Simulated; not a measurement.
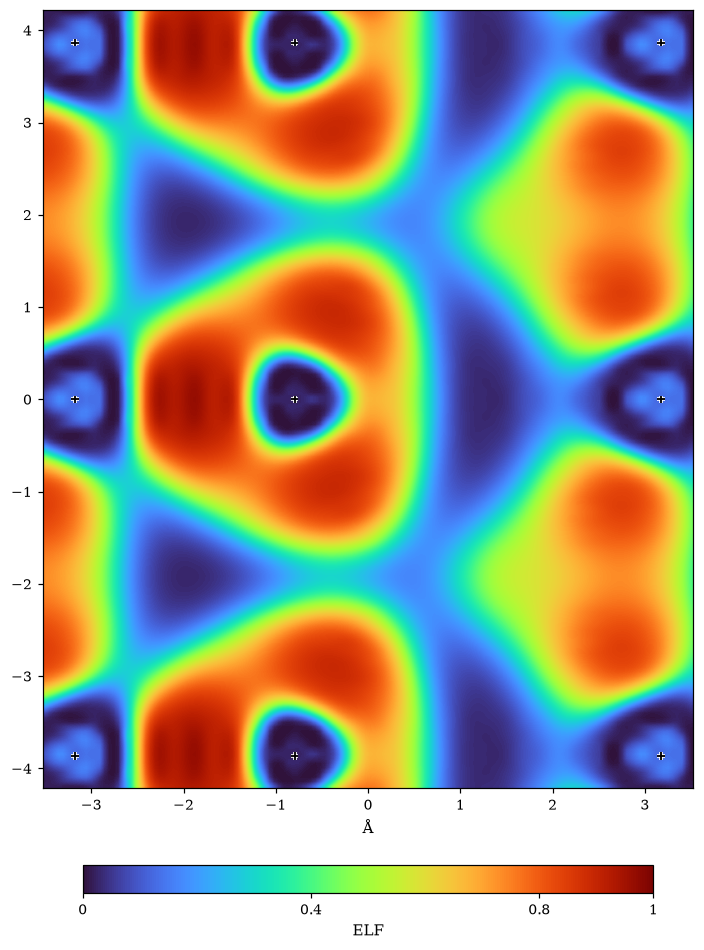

The ELF on a plane through atoms (crosses mark nuclei in the plane).

Level of theory: DFT, HSE06, plane waves, PAW.

Candidates:
A. CsI, a = 5.37 Å, b = 5.64 Å, c = 7.79 Å, α = 90.00°, β = 90.00°, γ = 90.00°. Space group Immm; a structure from a database of computed crystals, not necessarily the ambient phase; started from the database structure prototype, which need not be the ambient phase; changed on purpose from its base cell (shear xy strain -5.0%).
B. AlP, a = 3.87 Å, b = 3.87 Å, c = 6.35 Å, α = 90.00°, β = 90.00°, γ = 120.00°. Space group P6₃mc; a structure from a database of computed crystals, not necessarily the ambient phase; started from the database structure prototype, which need not be the ambient phase.
C. ZnCdSeS, a = 4.15 Å, b = 4.15 Å, c = 6.77 Å, α = 90.00°, β = 90.00°, γ = 120.00°. Space group P3m1; a structure from a database of computed crystals, not necessarily the ambient phase; started from the database structure prototype, which need not be the ambient phase; changed on purpose from its base cell (biaxial xy strain +2.6%).

Q: Which candidate gave the map?

A: Candidate B: AlP on the (11̄0) plane of the conventional cell, which holds Al and P. Al–P (2.38 Å): the ELF peaks at about 0.95 between the atoms; localised, covalent bonding.

Time and hardware: 3 timed runs behind this (HSE06 single point; inputs of 2 to 4 atoms) needed 20 s to 4 min of wall time each, on 4 threads of Arm Neoverse N1. Launch command of the longest: `dft run input.yaml --threads 4 --pin off --max-ram 4608MiB --backend cpu --events-out ev --progress --plain --runs-dir out`. The hosts were shared, and the program was a development build.
